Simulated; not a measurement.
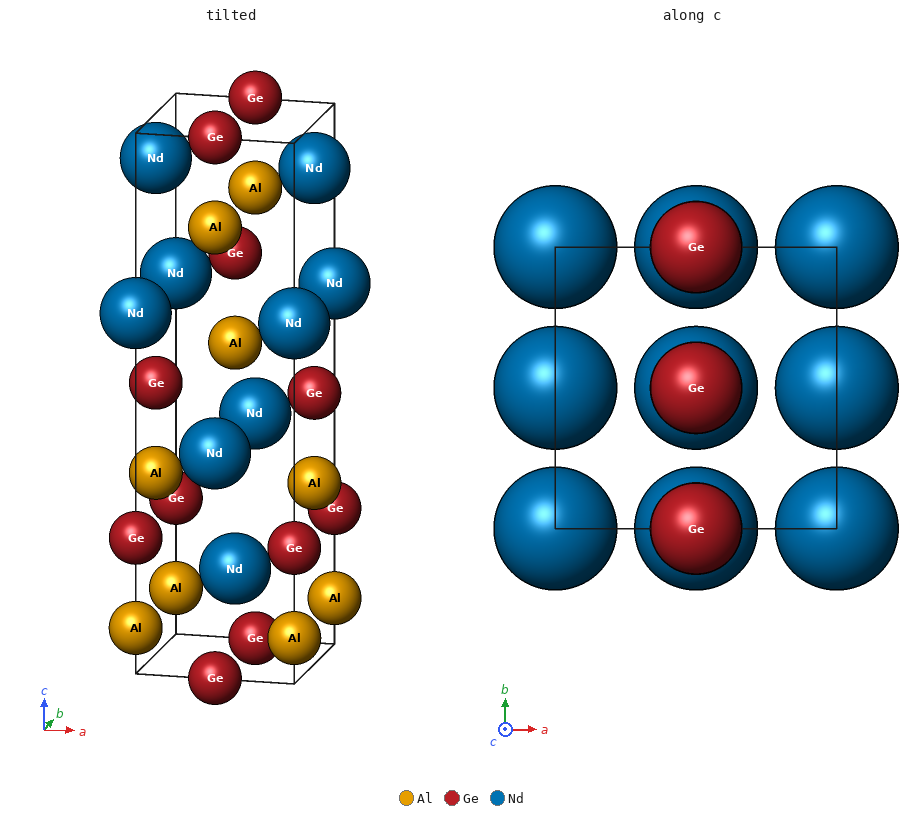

This spheres-only model is shown slightly off an axis and along the c axis. The wireframe shows the conventional unit cell.

Size of the cell: a = 4.32 Å, b = 4.32 Å, c = 14.75 Å, α = 90.00°, β = 90.00°, γ = 90.00°.

Q: Count the atoms and give the formula.

A: NdAlGe. The cell holds 4 Nd, 4 Al, 4 Ge, counting shared atoms by their share.

Q: Give the crystal system and centring.

A: Body-centred tetragonal.

Q: Which space group does it belong to?

A: I4_1md (No. 109), with Al on 4a, Ge on 4a and Nd on 4a.

It derives from a structure listed in the Materials Project. The picture shows the end point of a geometry optimisation with DFT PBE, scalar-relativistic, plane waves, PAW.

Timing: the PBE cell relaxation behind this (6 atoms in its input) needed 5.9 min (wall time) on 4 threads of Intel Xeon Platinum 8259CL (Skylake/Cascade Lake), with a peak memory of 1.6 GiB. The host was shared, and the program was a development build.
